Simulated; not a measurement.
WS2 (space group R3m, No. 160). Coordinates: a calculation's input that goes back to an entry of the Crystallography Open Database (an earlier step may have relaxed or displaced it).

```yaml
crystal:
  lattice:
    - [3.17177, 0.00000, 0.00000]
    - [-1.58589, 2.74684, 0.00000]
    - [0.00000, 0.00000, 18.71243]
  atoms:
    - { symbol: W, position: [0.66667, 0.33333, 0.33267] }
    - { symbol: S, position: [0.66667, 0.33333, 0.08278] }
    - { symbol: S, position: [0.33333, 0.66667, 0.24919] }
    - { symbol: W, position: [0.33333, 0.66667, 0.66600] }
    - { symbol: S, position: [0.33333, 0.66667, 0.41611] }
    - { symbol: S, position: [0.00000, 0.00000, 0.58252] }
    - { symbol: W, position: [0.00000, 0.00000, 0.99933] }
    - { symbol: S, position: [0.00000, 0.00000, 0.74944] }
    - { symbol: S, position: [0.66667, 0.33333, 0.91586] }
```

Describe the stacking along c, naming the columns A, B, C as they first turn up.

W(A) – S(B) – S(C) – W(B) – S(C) – S(A) – W(C) – S(A) – S(B) (nine layers in 18.71 Å).

S layers alone: BCCAAB, a sequence in which some neighbouring layers lie directly above each other.

W: three trigonal-prismatic sites (per hexagonal cell). Three of the six gaps between S layers are empty, 3.11 Å wide.

Polytype symbol 3R, the symbol of a layered MX2 polytype (number of slabs in the repeat and lattice).

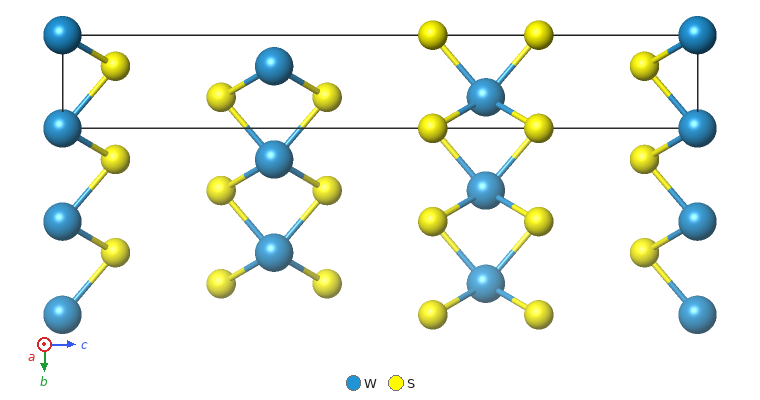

Projection along an edge of the hexagonal mesh, stacking direction c to the right. Every atom sits on one of the three columns of the mesh; call them A, B, C in the order in which they first turn up. The sequence starts with the first layer at or above the cell's origin.

The HSE06 single point behind this (3 atoms in its input) needed 8.1 s (wall time) on 4 threads of Intel Xeon 6975P-C (Granite Rapids). Command: `dft run input.yaml --threads 4 --pin off --max-ram 3686MiB --backend cpu --events-out ev --progress --plain --runs-dir out`. The host was shared, so the time is rough. The program was a development build.
